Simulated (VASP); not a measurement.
## EuN: 7 runs along one coordinate

System: EuN (Fm-3m, 2 atoms in the cell).
Method: Kohn-Sham DFT of a periodic cell, PBE, VASP PAW PBE potentials, recommended, spin-polarised (VASP 6.6.1).

The 7 runs differ only in the geometry, by an even scaling of the cell at fixed fractional positions. The structure derives from an entry of the Crystallography Open Database.

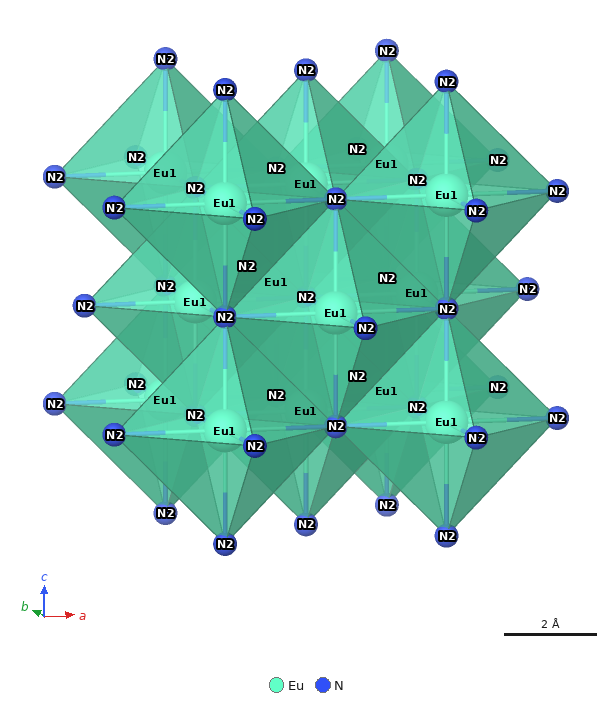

Figure 1. The structure of run 4 (polyhedral view of the cell 4 times as large as that of the calculation, set on its symmetry axes, seen slightly off an axis; polyhedra are completed across the faces of the cell; atoms are numbered from 1 in the order of the input).

### INCAR of run 4
```
SYSTEM = EuN
PREC = Accurate
ENCUT = 520
EDIFF = 1E-7
ISMEAR = -1
SIGMA = 0.05
LREAL = .FALSE.
LASPH = .TRUE.
NELM = 150
ALGO = Normal
ISIF = 2
LWAVE = .FALSE.
LCHARG = .FALSE.
ISPIN = 2
MAGMOM = 7 0
LORBIT = 11
LMAXMIX = 6
GGA = PE
NBANDS = 22
```

### KPOINTS of run 4
```
regular mesh
0
G
  9 9 9
  0 0 0
```

### POSCAR of run 4
```
EuN
1.0
    0.0000000000      2.5070000000      2.5070000000
    2.5070000000      0.0000000000      2.5070000000
    2.5070000000      2.5070000000      0.0000000000
Eu N
1 1
Direct
    0.0000000000      0.0000000000      0.0000000000
    0.5000000000      0.5000000000      0.5000000000
```

Command:
```bash
cat potpaw_PBE.64/Eu/POTCAR potpaw_PBE.64/N/POTCAR > POTCAR
mpirun -np 1 vasp_std > vasp.out
```

Run 5 has the same physical settings and fractional positions; its lattice vectors (Å) are:
```
   0.000000    2.523603    2.523603
   2.523603    0.000000    2.523603
   2.523603    2.523603    0.000000
```

### Results, with one run withheld

| run | volume per atom (Å³) | free energy per atom, from the lowest run given (meV) | pressure (GPa) |
| --- | --- | --- | --- |
| 1 | 14.811 | 39.32 | 11.31 |
| 2 | 15.126 | 20.19 | 7.92 |
| 3 | 15.441 | 7.29 | 4.93 |
| 4 | 15.757 | 0.00 | 2.26 |
| 5 | 16.072 | ? | ? |
| 6 | 16.387 | 0.00 | −2.39 |
| 7 | 16.702 | 6.29 | −4.31 |

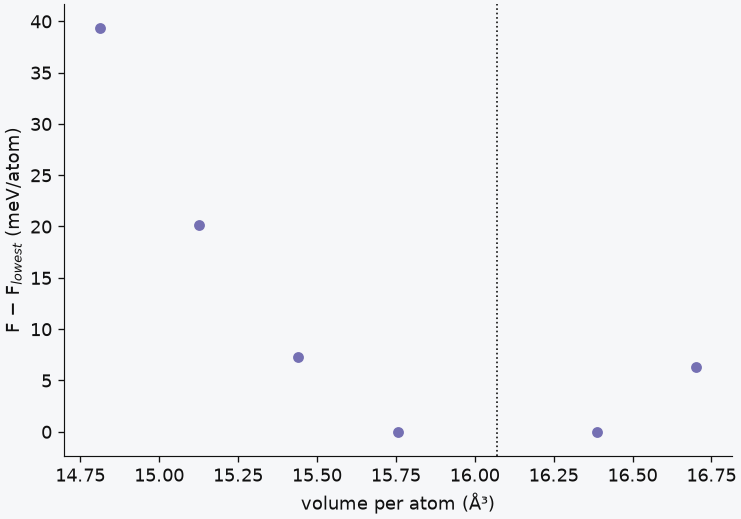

Figure 2. Free energy per atom of the runs given; the dotted line marks run 5.

What should run 5 give?

A cubic polynomial in V^(−2/3) (the Birch–Murnaghan form), fitted to the 6 runs given, misses them by at most 0.01 meV per atom. With x = V^(−2/3) − 0.15962 Å⁻², it reads F = 1.2736 + 2758.5 x + 5.417e+05 x² + 9.2085e+05 x³ (meV per atom). At run 5 it gives −2.25 meV per atom, and the run itself gives −2.27. The slope of the fit gives a pressure −dF/dV of −0.04 GPa there, and the run prints −0.19 GPa. The two needn't agree exactly: the fit is approximate, and the printed stress carries an error of its own. The fit has its minimum at 16.066 Å³ per atom, where V d²F/dV² gives 117 GPa: the bulk modulus at this level, since symmetry fixes the shape and the positions.

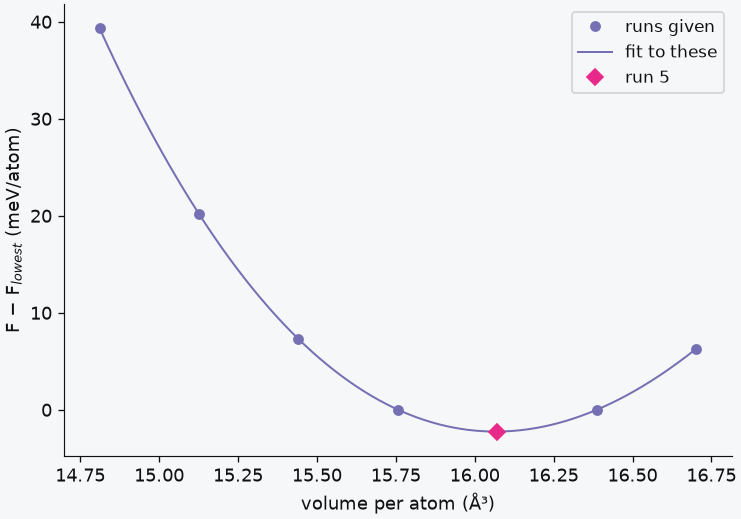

Figure 3. The fit and the withheld run.

### OSZICAR and lines of OUTCAR (run 5)
```
N       E                     dE             d eps       ncg     rms          rms(c)
DAV:   1     0.126170308307E+03    0.12617E+03   -0.80466E+03  4266   0.448E+03
DAV:   2    -0.535963224122E+01   -0.13153E+03   -0.11362E+03  4156   0.381E+02
DAV:   3    -0.206308718062E+02   -0.15271E+02   -0.14786E+02  4268   0.107E+02
DAV:   4    -0.227686995575E+02   -0.21378E+01   -0.20975E+01  5726   0.234E+01
DAV:   5    -0.228269767501E+02   -0.58277E-01   -0.58205E-01  4584   0.600E+00    0.357E+01
DAV:   6    -0.303103027198E+02   -0.74833E+01   -0.47687E+01  4518   0.157E+02    0.157E+02
DAV:   7    -0.216782093483E+02    0.86321E+01   -0.40080E+01  4010   0.891E+01    0.606E+01
[...]
DAV:  20    -0.217874058542E+02   -0.47863E-03   -0.36763E-04  4804   0.519E-01    0.110E+00
DAV:  21    -0.217876596104E+02   -0.25376E-03   -0.77522E-05  4962   0.255E-01    0.755E-01
DAV:  22    -0.217878319830E+02   -0.17237E-03   -0.44867E-04  4284   0.599E-01    0.403E-01
DAV:  23    -0.217878539023E+02   -0.21919E-04   -0.13133E-04  5574   0.258E-01    0.350E-02
DAV:  24    -0.217878521336E+02    0.17687E-05   -0.12324E-05  5434   0.643E-02    0.502E-02
DAV:  25    -0.217878519973E+02    0.13635E-06   -0.25787E-06  5744   0.313E-02    0.653E-02
DAV:  26    -0.217878527116E+02   -0.71432E-06   -0.15047E-06  3970   0.337E-02    0.235E-02
DAV:  27    -0.217878526562E+02    0.55375E-07   -0.10590E-06  4060   0.204E-02    0.201E-02
DAV:  28    -0.217878526147E+02    0.41462E-07   -0.72107E-08  2168   0.724E-03
   1 F= -.21787853E+02 E0= -.21776307E+02  d E =-.230913E-01  mag=     6.0001
[... from OUTCAR:]
  free energy    TOTEN  =       -21.78785261 eV
  energy without entropy =      -21.76476129  energy(sigma->0) =      -21.77630695
 E-fermi :   3.3147     XC(G=0): -11.3575     alpha+bet :-12.9435
  free  energy   TOTEN  =       -21.7878526147 eV
  energy  without entropy=      -21.7647612897  energy(sigma->0) =      -21.77630695
```

Wall times with 2 atoms in the input: PBE equation of state (6 runs), 84 s to 2.2 min each; PBE single point, 2 min. They ran on one MPI rank of Intel Xeon Platinum 8488C (Sapphire Rapids). The times give a sense of scale, and aren't a controlled comparison. The hosts were shared with other jobs, which can slow a run.
